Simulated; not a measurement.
# A series of single points on BN

System: BN (I-4m2, 2 atoms in the cell).
Method: DFT PBE, scalar-relativistic, plane waves, PAW, no spin polarisation.

The 5 runs differ only in the geometry, by a strain of the cell at fixed fractional positions. Against run 3, the strain is εxx = η and εyy = η. The structure derives from a Materials Project entry.

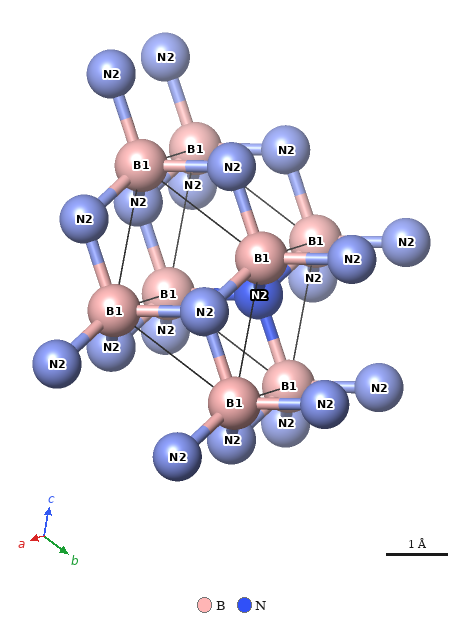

Figure 1. The structure of run 3 (ball-and-stick view of the reduced cell, seen slightly off an axis; neighbours outside the cell are drawn fainter; atoms are numbered from 1 in the order of the input).

## Input of run 3
```yaml
crystal:
  lattice:
    - [0.0, 1.813001, 1.86739103]
    - [1.813001, 0.0, 1.86739103]
    - [1.813001, 1.813001, 0.0]
  atoms:
    - { symbol: B, position: [0.0, 0.0, 0.0] }
    - { symbol: "N", position: [0.75, 0.75, 0.75] }
basis:
  ecutwfc: 420
kpoints:
  mp_grid: { grid: [12, 12, 12] }
hamiltonian:
  xc: pbe
scf:
  occupations: { method: gaussian, width: 0.05 }
output:
  forces: true
  stress: true
  eigenvalues: true
```

Run 2 differs from it as follows:
```diff
-    - [0.0, 1.813001, 1.86739103]
-    - [1.813001, 0.0, 1.86739103]
-    - [1.813001, 1.813001, 0.0]
+    - [0.0, 1.785805985, 1.86739103]
+    - [1.785805985, 0.0, 1.86739103]
+    - [1.785805985, 1.785805985, 0.0]
```

## Results, with one run withheld

```csv
run,strain parameter η (%),"free energy per atom, from the lowest run given (meV)",pressure (GPa),gap on the mesh (eV)
1,−3.0000,22.00,11.86,3.94
2,−1.5000,?,?,?
3,0.0000,0.00,−10.76,4.17
4,1.5000,12.83,−20.06,4.27
5,3.0000,39.68,−28.21,4.36
```

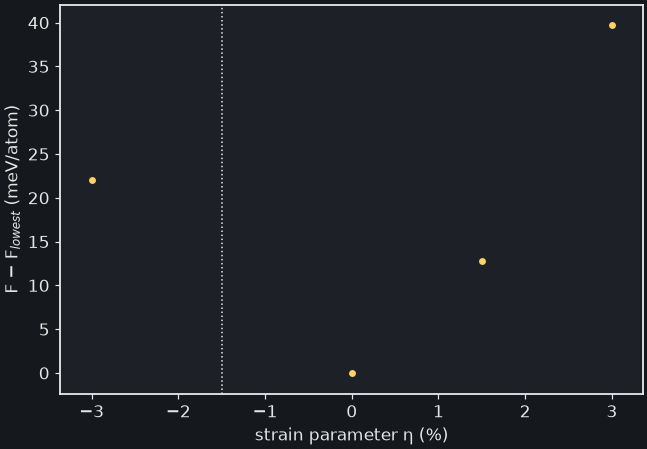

Figure 2. Free energy per atom of the runs given; the dotted line marks run 2.

Estimate the energy of run 2 from the others.

A quadratic polynomial in the coordinate, fitted to the 4 runs given, misses them by at most 0.41 meV per atom. With x = η − 0.3750, it reads F = 1.9011 + 5.5294 x + 3.3984 x² (meV per atom). At run 2 it gives 3.48 meV per atom, and the run itself gives 2.57. The fit has its minimum at η = −0.4385 %. The gap on the mesh goes, without turning, from 3.94 eV in run 1 to 4.36 eV in run 5; run 2 has 4.06 eV. These are gaps of this functional on this mesh, which can miss the band edges; they aren't the measured gap.

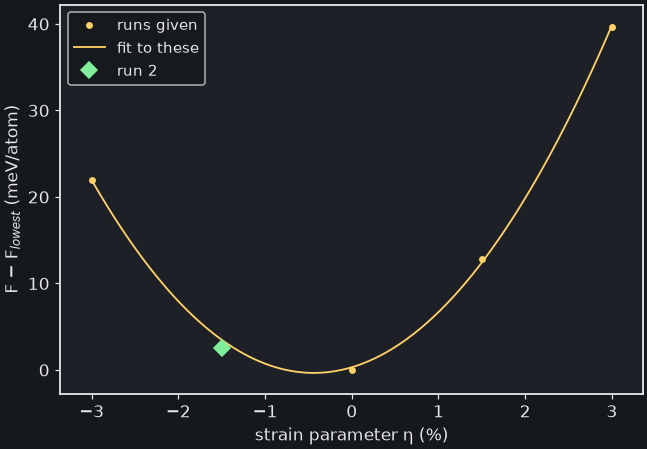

Figure 3. The fit and the withheld run.

## Output, shortened to warnings, some set-up lines, iterations and results (run 2)
```
Basis set: ecut = 420 eV, 247 PW (Γ), exchange–correlation on 36×36×36 points (8 copies of the dense FFT grid, shifted against one another)
Symmetry: 8 space group operations
k-points: 163 of 1728 (time reversal used)
Initial density: superposition of atomic densities (neutral atoms: chi_scale 0, normalization atom), corrected by the library's trained network
[...]
SCF iter   1: F=—  HF=-542.244270 eV  |F-HF|=—  |Δ(HF+E_count)|=         —  Δρ=1.71e-3  dr2=1.64e-4  ethr=1.77e-3  ⟨swp⟩=4.3  Hψ=8299  notcnv=0
SCF iter   2: F=—  HF=-542.244401 eV  |F-HF|=—  |Δ(HF+E_count)|=   1.31e-4  Δρ=8.74e-4  dr2=2.51e-5  ethr=2.06e-6  ⟨swp⟩=2.1  Hψ=3248  notcnv=0
SCF iter   3: F=—  HF=-542.244446 eV  |F-HF|=—  |Δ(HF+E_count)|=   4.49e-5  Δρ=3.76e-4  dr2=5.65e-6  ethr=3.13e-7  ⟨swp⟩=2.1  Hψ=1876  notcnv=0
SCF iter   4: F=-542.244460 eV  HF=-542.244460 eV  |F-HF|=2.39e-8  |Δ(HF+E_count)|=   1.34e-5  Δρ=2.64e-5  dr2=2.88e-8  ethr=7.06e-8  ⟨swp⟩=2.3  Hψ=1892  notcnv=0
SCF iter   5: F=-542.244460 eV  HF=-542.244460 eV  |F-HF|=3.48e-9  |Δ(HF+E_count)|=   2.77e-8  Δρ=5.17e-6  dr2=1.17e-9  ethr=3.60e-10  ⟨swp⟩=2.2  Hψ=1861  notcnv=0
SCF iter   6: F=-542.244460 eV  HF=-542.244460 eV  |F-HF|=4.77e-11  |Δ(HF+E_count)|=   3.84e-9  Δρ=5.91e-7  dr2=2.19e-11  ethr=1.47e-11  ⟨swp⟩=1.0  Hψ=3912  notcnv=0
SCF 1 converged in 6 iterations: F = -542.244460 eV  dr2 = 2.19e-11
SCF converged after 6 iterations
Free energy (F): -542.244460 eV
Harris-Foulkes:  -542.244460 eV  (|F-HF|=4.77e-11)
Internal energy: -542.244460 eV  (E = F + TS)
E sigma→0 (E₀):  -542.244460 eV
Fermi energy:    13.237187 eV
--- Per-component energies (eV) ---
  E_band       = 25.775174
  E_kinetic    = 185.091916
  E_local      = -175.937562  (includes V_loc(G=0)·N_el)
  E_nonlocal   = 56.510608
  E_hartree    = 49.274862
  E_xc         = -93.312950
  E_vxc        = -116.055695  (∫ρ·V_xc dr)
  E_paw        = -206.398341  (= ΣΔE_a)
  E_vpaw       = -22.383905  (= ΣTr[D̂ρ^β])
  E_aug_tail   = 0.000103  (compensation charges beyond the density's cutoff)
  E_ewald      = -357.473094
  E_smearing   = -0.000000  (= −TS)
  E_closure    = 0.000000  (closes the sum)
  Σ components = -542.244460   (vs F -542.244460, Δ=0.00e0)
--- Forces (eV/Å), atoms counted from 1 ---
  atom   1  B     -0.00000000     0.00000000     0.00000000
  atom   2  N      0.00000000    -0.00000000     0.00000000
  max |Σ_I F_I| component: 3.96e-16 eV/Å
--- Stress (GPa, compression-positive) ---
        9.487556      -0.000000      -0.000000
       -0.000000       9.487556       0.000000
        0.000000       0.000000     -19.465571
  P = ⅓ Tr σ = -0.1635 GPa (-1.635 kbar)
```

Timing: 5 timed runs behind this (PBE single point; inputs of 2 atoms) needed 1.1 to 1.7 s of wall time each (median 1.6 s), on one thread (processor not recorded). The program was a development build.
